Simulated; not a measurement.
Input file:

```
crystal:
  lattice:
    - [0.0, 2.903160167, 2.903160167]
    - [2.903160167, 0.0, 2.903160167]
    - [2.903160167, 2.903160167, 0.0]
  atoms:
    - { symbol: Pb, position: [0.0, 0.0, 0.0] }
    - { symbol: F, position: [0.75, 0.75, 0.75] }
    - { symbol: F, position: [0.25, 0.25, 0.25] }
hamiltonian:
  xc: r2scan
  pseudopotentials: { kind: paw }
kpoints:
  mp_grid: { grid: [8, 8, 8] }
scf:
  occupations: { method: fermi_dirac, width: 0.05 }
output:
  forces: true
  stress: true
  eigenvalues: true
  write_density: true
  write_potential: true
  elf: true
  volumetric_format: npy
```

Launched as:

```sh
dft run input.yaml --threads 2 --pin off --max-ram 5632MiB --backend cpu --events-out ev --progress --plain --runs-dir out
```

Below, planes, directions and counts refer to the conventional cell (a = 5.81 Å, b = 5.81 Å, c = 5.81 Å, α = 90.00°, β = 90.00°, γ = 90.00°).

Space group Fm-3m; computed pressure about 5 GPa in this cell.

The calculation used an electronic-structure code, Kohn-Sham DFT of a periodic cell, r2SCAN, built-in PAW.

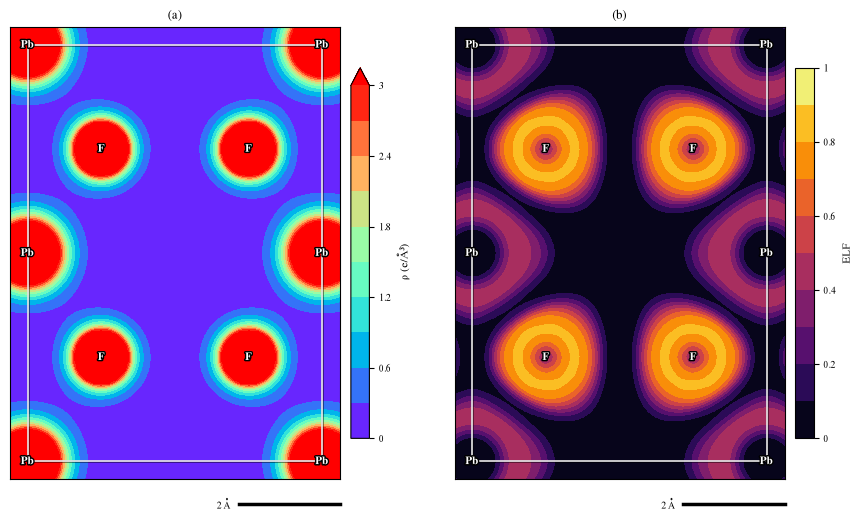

PbF2. (a) valence pseudo-density; (b) electron localisation function on the (011) plane of the conventional cell.

In a PAW calculation such maps are meaningful between the atoms, not at the nuclei.

> Read the bonding off the picture.

Atoms in the plane: Pb and F.
Pb–F (2.51 Å): the density is about 0.27 e/Å³ at the midpoint; the ELF is about 0.10 at the midpoint; no shared electron pair shows on this line.
Between the atoms the lowest density in this plane is 0.004 e/Å³.

Time and hardware: a run of the r2SCAN single point behind this (3 atoms in its input) took 4.2 s of wall time on 2 threads of Intel Xeon Platinum 8259CL (Skylake/Cascade Lake), with a peak memory of 0.51 GiB. The host was shared, and the program was a development build.
